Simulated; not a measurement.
# Ga4As4O (slab): what the fields show

```xyz
9
Lattice="4.0495 0.0000 0.0000 -2.0248 3.5070 0.0000 0.0000 0.0000 26.3769" Properties=species:S:1:pos:R:3 pbc="T T T"
As    0.0000    2.3380    4.0001
Ga    2.0248    1.1690    4.8396
As    2.0248    1.1690    7.3367
Ga    0.0000    2.3380    8.1763
As    0.0000    2.3380   10.7199
Ga    2.0248    1.1690   11.5191
As    2.0248    1.1690   14.1272
Ga    0.0000    2.3380   14.8769
O     0.0000    3.1173   16.4737
```

A point of a scan over the structure, not its minimum; not relaxed (largest force 0.8 eV/Å); PAW files of the earlier set (soft_1); spin-polarised.

All numbers below come from DFT PBE, scalar-relativistic, plane waves, PAW.

The density is the valence pseudo-density of a PAW calculation; it isn't the true density close to the nuclei.

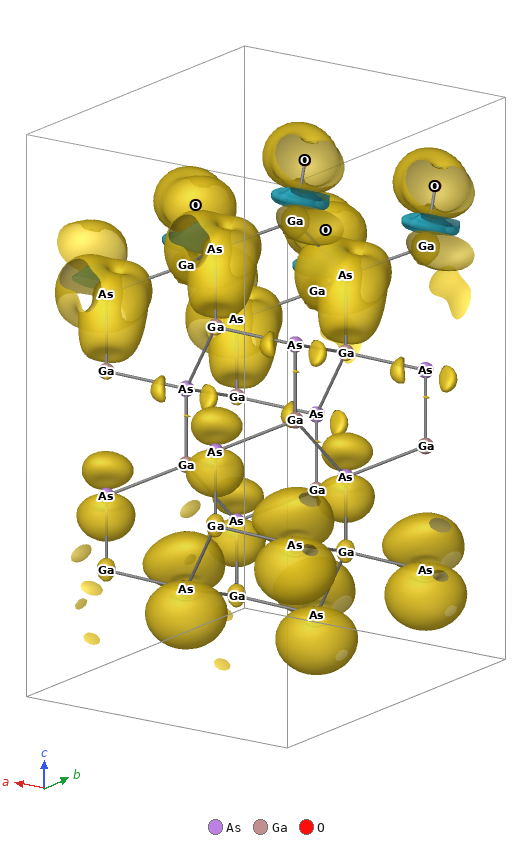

Figure 1. Isosurfaces of the spin density at +0.008 (yellow) and −0.008 e/Å³ (cyan), seen at an oblique angle. Sticks mark near contacts.

**Where is the spin, and how is it ordered?**

The spin density sits on O: +0.7 μB in one cell of 9 atoms, with smaller moments on other sites: As (up to +0.12 μB): with much of the spin spread outside that site. The cell of the calculation (9 atoms) carries 1.5 μB of net spin moment.

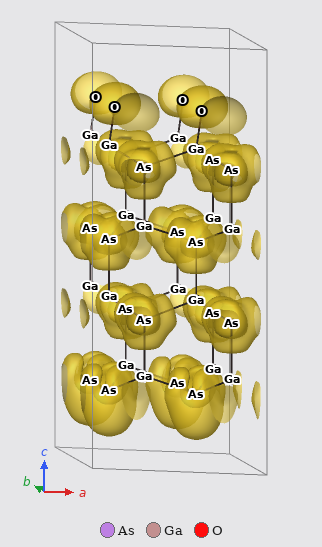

Figure 2. Isosurface of the electron localisation function at 0.6 (yellow), seen slightly off an axis. Core shells and regions of very low density are left out. Sticks mark near contacts.

**What do the ELF domains correspond to?**

The ELF exceeds this value in four regions on As in which the atom's valence shell and bonds are merged and one region wrapped around O (its valence shell), counted in one cell of 9 atoms. Counts are for one cell; the picture repeats the cell along the surface. Along the contacts the grid gives the following. Ga–O (1.78 Å): the ELF peaks at about 0.80 in the valence shell of O, 0.6 Å from its nucleus, and is about 0.45 at the midpoint. Ga–As (2.46 Å): the ELF peaks at about 0.80 between the atoms.

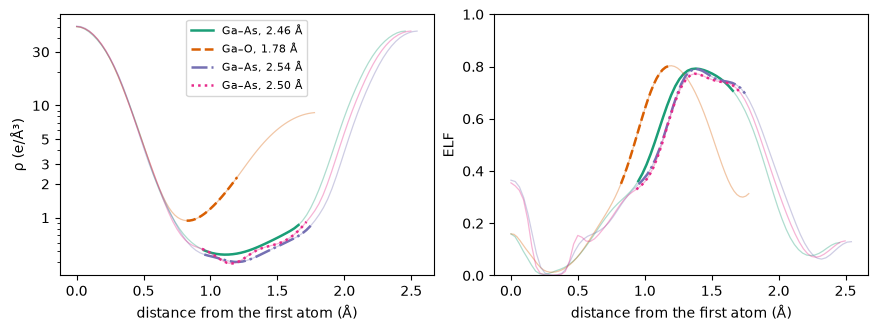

Figure 3. Valence electron density and ELF along straight lines between neighbouring atoms. Thin, pale parts lie inside the atomic spheres.

**What can be read from the curves?**

Ga–As (2.46 Å): the density is about 0.49 e/Å³ at the midpoint; the ELF peaks at about 0.80 between the atoms.
Ga–O (1.78 Å): ρ at the midpoint is about 0.97 e/Å³; the ELF peaks at about 0.80 in the valence shell of O, 0.6 Å from its nucleus, and is about 0.45 at the midpoint.
Ga–As (2.54 Å): ρ at the midpoint is about 0.42 e/Å³; the ELF peaks at about 0.80 between the atoms.
Ga–As (2.50 Å): ρ is about 0.43 e/Å³ halfway; the ELF peaks at about 0.75 between the atoms.

**Does the calculation make it a metal, or give it a gap?**

It has no gap at the Fermi level in this calculation.

Timing: the PBE relaxation behind this (9 atoms in its input) took 2.8 min (wall time) on 4 threads of Arm Neoverse V2, with a peak memory of 1.5 GiB. Launch command: `dft run input.yaml --threads 4 --pin off --max-ram 12288MiB --backend cpu --events-out ev --progress --plain --runs-dir out`. The host was shared, and the program was a development build.
